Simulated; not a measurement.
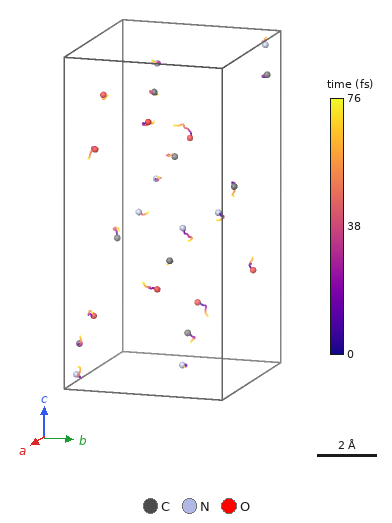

First-principles dynamics of a 24-atom cell of CNO, 76 fs long. It starts from the last geometry of an earlier run, with fresh velocities. Lines trace each atom's path, coloured by time; spheres stand at the starting positions. Seen slightly off an axis in the simulation cell.

Computed with DFT PBE+D3(BJ), scalar-relativistic, plane waves, PAW. Set-up: plane-wave cutoff 420 eV; k-point mesh 4 × 4 × 2; Fermi-Dirac smearing 0.0948 eV; volume 1.03 times that of the reference cell; Langevin thermostat (NVT); set temperature 1100 K; time step 2 fs; friction 0.02 per fs.

Input file:
```yaml
crystal:
  lattice:
    - [0.0, -4.110241778, -3.7792366953]
    - [0.0, 4.110241778, -3.7792366953]
    - [11.6143381293, 0.0, 0.0]
  atoms:
    - { symbol: C, position: [0.6840678024, 0.4531043744, 0.8744951652] }
    - { symbol: C, position: [0.2179917166, 0.9945680668, 0.8922330201] }
    - { symbol: C, position: [0.8331070255, 0.605000365, 0.3883209409] }
    - { symbol: C, position: [0.2644064895, 0.0636235264, 0.3743270904] }
    - { symbol: C, position: [0.3282414257, 0.5321484322, 0.1111307608] }
    - { symbol: C, position: [0.8210352824, 0.0307241575, 0.1183674329] }
    - { symbol: C, position: [0.1883670878, 0.3993014153, 0.6223133522] }
    - { symbol: C, position: [0.7234782206, 0.973123251, 0.6119382524] }
    - { symbol: "N", position: [0.0579042488, 0.9244702963, 0.9617713012] }
    - { symbol: "N", position: [0.518943034, 0.4100841278, 0.9412950671] }
    - { symbol: "N", position: [0.8153869473, 0.6819824796, 0.4872796052] }
    - { symbol: "N", position: [0.2824980224, 0.205829816, 0.459330347] }
    - { symbol: "N", position: [0.9667508182, 0.0655566795, 0.0427260165] }
    - { symbol: "N", position: [0.4701929381, 0.5520038667, 0.0309491248] }
    - { symbol: "N", position: [0.1173099994, 0.255225597, 0.5425036525] }
    - { symbol: "N", position: [0.6757157207, 0.8549637103, 0.523650387] }
    - { symbol: O, position: [0.8351600141, 0.4715327085, 0.8020832095] }
    - { symbol: O, position: [0.3598988012, 0.0113341023, 0.814869694] }
    - { symbol: O, position: [0.8166135056, 0.5209132438, 0.2973104647] }
    - { symbol: O, position: [0.2498516982, 0.9175171249, 0.3043896143] }
    - { symbol: O, position: [0.1829970127, 0.5413497865, 0.187080704] }
    - { symbol: O, position: [0.6651939059, 1.0632045838, 0.1850188524] }
    - { symbol: O, position: [0.2725753982, 0.5267608122, 0.6920322757] }
    - { symbol: O, position: [0.7190010573, 0.0927000323, 0.6936652606] }
basis:
  ecutwfc: 420
kpoints:
  mp_grid: { grid: [4, 4, 2], shift: [0.5, 0.5, 0.5] }
hamiltonian:
  xc: pbe
  dispersion: d3bj
scf:
  occupations: { method: fermi_dirac, width: 0.0948 }
  lower_state_search: "off"
  convergence: { dr2_threshold: 1.0e-07 }
output:
  forces: true
  stress: true
md:
  timestep: 2.0
  n_steps: 38
  ensemble: nvt_langevin
  temperature: 1100.0
  initial_velocities: maxwell_boltzmann
  seed: 14773
  friction: 0.02
```

Launched with:
```bash
dft run input.yaml --threads 4 --pin off --max-ram 9216MiB --backend cpu --events-out ev --progress --plain --runs-dir out
```

> How do the atoms move?

Root-mean-square distances from the starting positions over the second half, with the common drift of all atoms taken out: O 0.47 Å, C 0.40 Å, N 0.37 Å. The heavy atoms stay within a fraction of a molecule's size of their starting places; so short a run doesn't tell a liquid from a solid.

Cost: 8.7 min on 4 threads of Arm Neoverse V1 (shared host), peak memory 1.3 GiB.
